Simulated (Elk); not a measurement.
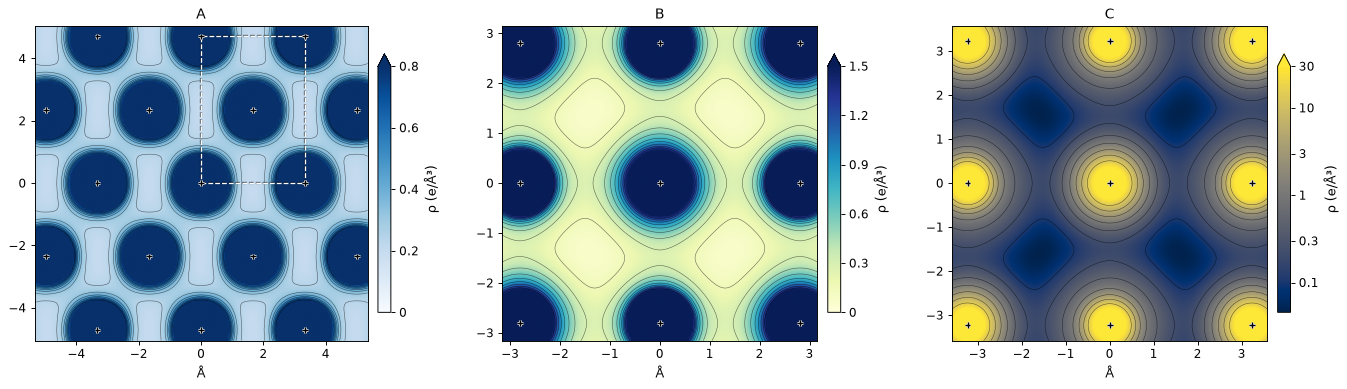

The electron density of 3 systems, each on a plane through atoms (crosses mark nuclei in the plane).

All numbers below come from Elk 11.2.3 (patched build), Kohn-Sham DFT of a periodic cell, PBE, APW+lo with extra local orbitals.

System 1: GeSe, the (001) plane of the conventional cell. Space group Fm-3m; a cell that goes back to a database of computed crystals (as listed there, or changed since), not necessarily the ambient phase.

```
CELL_PARAMETERS angstrom
5.61691 0.00000 0.00000
0.00000 5.61691 0.00000
0.00000 0.00000 5.61691
ATOMIC_POSITIONS crystal
Se 0.50000 0.00000 0.00000
Se 0.00000 0.50000 0.00000
Se 0.00000 0.00000 0.50000
Se 0.50000 0.50000 0.50000
Ge 0.00000 0.00000 0.00000
Ge 0.50000 0.50000 0.00000
Ge 0.50000 0.00000 0.50000
Ge 0.00000 0.50000 0.50000
```

System 2: Nb, the (11̄0) plane of the conventional cell. Space group Im-3m.

```cif
data_structure
_symmetry_space_group_name_H-M 'P 1'
_symmetry_Int_Tables_number 1
_cell_length_a 3.3279
_cell_length_b 3.3279
_cell_length_c 3.3279
_cell_angle_alpha 90.000
_cell_angle_beta 90.000
_cell_angle_gamma 90.000
_cell_volume 36.86
loop_
_atom_site_label
_atom_site_type_symbol
_atom_site_fract_x
_atom_site_fract_y
_atom_site_fract_z
_atom_site_occupancy
Nb1 Nb 0.00000 0.00000 0.00000 1
Nb2 Nb 0.50000 0.50000 0.50000 1
```

System 3: TePb, the (100) plane of the conventional cell. Space group Fm-3m.

```
CELL_PARAMETERS angstrom
6.46200 0.00000 0.00000
0.00000 6.46200 0.00000
0.00000 0.00000 6.46200
ATOMIC_POSITIONS crystal
Pb 0.00000 0.00000 0.00000
Pb 0.50000 0.50000 0.00000
Pb 0.50000 0.00000 0.50000
Pb 0.00000 0.50000 0.50000
Te 0.50000 0.00000 0.00000
Te 0.00000 0.50000 0.00000
Te 0.00000 0.00000 0.50000
Te 0.50000 0.50000 0.50000
```

> Match each panel to its system.

Panel A is system 2, Nb: the plane holds Nb. Nb–Nb (2.88 Å): ρ at the midpoint is about 0.28 e/Å³. Panel B is system 1, GeSe: the plane holds Se and Ge. Ge–Se (2.81 Å): ρ is about 0.28 e/Å³ halfway. Panel C is system 3, TePb: the plane holds Pb and Te. Te–Pb (3.23 Å): the density is about 0.2 e/Å³ at the midpoint.

Cost: 3 timed runs behind this (PBE single point) needed 15 to 42 s of wall time each, on 4 threads of Arm Neoverse N1 or Intel Xeon Platinum 8375C (Ice Lake). Launch command: `OMP_NUM_THREADS=4 elk`. The hosts were shared, so the times are rough.
